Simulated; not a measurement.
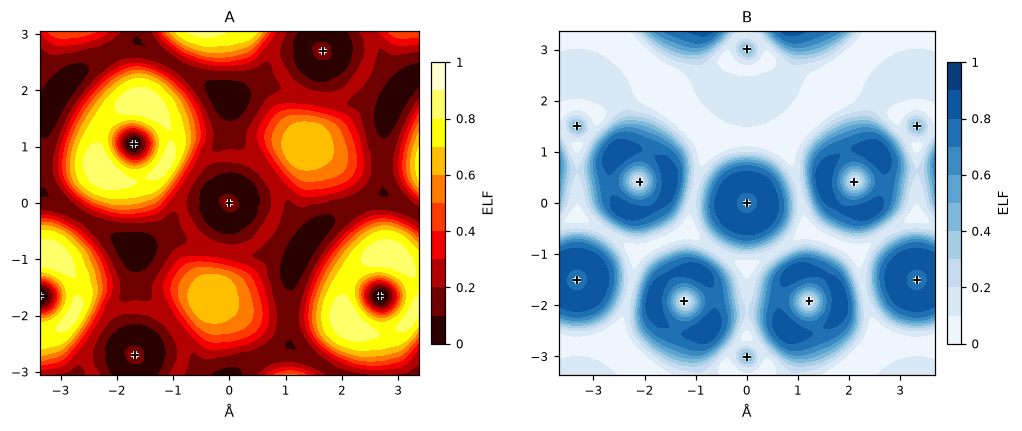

The ELF of 2 systems, each on a plane through atoms (crosses mark nuclei in the plane).

Computed with DFT PBE, scalar-relativistic, plane waves, PAW.

System 1: Al4Ga4HN8 (cell with a defect), the (001) plane of the calculation cell. Spin-polarised.

```xyz
17
Lattice="1.5861 -2.7472 5.1428 1.5861 -2.7472 -5.1428 3.1722 5.4944 0.0000" Properties=species:S:1:pos:R:3 pbc="T T T"
Al    3.1725   -0.0038    5.1204
Al    3.1719   -0.0042   -0.0189
Al    4.7516    2.7407    5.1372
Al    4.7529    2.7385   -0.0056
Ga    3.1633   -1.8509    2.5528
Ga    3.1543   -1.8355   -2.5901
Ga    4.7581    0.9117    2.5604
Ga    4.7510    0.9075   -2.5915
N     3.1730   -1.8207    0.5448
N     1.5994    0.9049    0.5449
N     4.7425    0.9025    0.5621
N     3.1716    3.6585    0.5703
N     3.1618   -0.0099    3.2134
N     3.1826    0.0020   -1.9108
N     4.7308    2.7484    3.2439
N     4.7489    2.7169   -1.8989
H     3.1649   -3.6711    1.7102
```

System 2: HfSiO4, the (100) plane of the conventional cell. Space group I4₁/amd.

```
Hf Si O
1.0
     6.64549    0.00000    0.00000
     0.00000    6.64549    0.00000
     0.00000    0.00000    6.01445
Hf Si O
4 4 16
Direct
  0.00000 0.50000 0.25000
  0.50000 0.00000 0.75000
  0.00000 0.00000 0.00000
  0.50000 0.50000 0.50000
  0.50000 0.00000 0.25000
  0.00000 0.50000 0.75000
  0.00000 0.00000 0.50000
  0.50000 0.50000 0.00000
  0.00000 0.81581 0.31893
  0.50000 0.31581 0.81893
  0.68419 0.00000 0.06893
  0.18419 0.50000 0.56893
  0.00000 0.18419 0.31893
  0.50000 0.68419 0.81893
  0.31581 0.00000 0.06893
  0.81581 0.50000 0.56893
  0.50000 0.18419 0.43107
  0.00000 0.68419 0.93107
  0.18419 0.00000 0.68107
  0.68419 0.50000 0.18107
  0.00000 0.31581 0.93107
  0.50000 0.81581 0.43107
  0.31581 0.50000 0.18107
  0.81581 0.00000 0.68107
```

Q: Match each panel to its system.

A: Panel A is system 1, Al4Ga4HN8: the plane holds Ga and N. Panel B is system 2, HfSiO4: the plane holds Hf, Si and O. Si–O (1.64 Å): the ELF peaks at about 0.85 between the atoms; a shared but strongly polarised pair.

Wall time of the runs: PBE relaxation (17 atoms), 12 s on 4 threads of Intel Xeon Platinum 8488C (Sapphire Rapids); PBE cell relaxation (12 atoms), 93 s on 2 threads of Arm Neoverse V1. Launch command of the longer: `dft run input.yaml --threads 2 --pin off --max-ram 5120MiB --backend cpu --events-out ev --progress --plain --runs-dir out`. The times give a sense of scale, and aren't a controlled comparison. The hosts were shared, so the times are rough. The program was a development build.
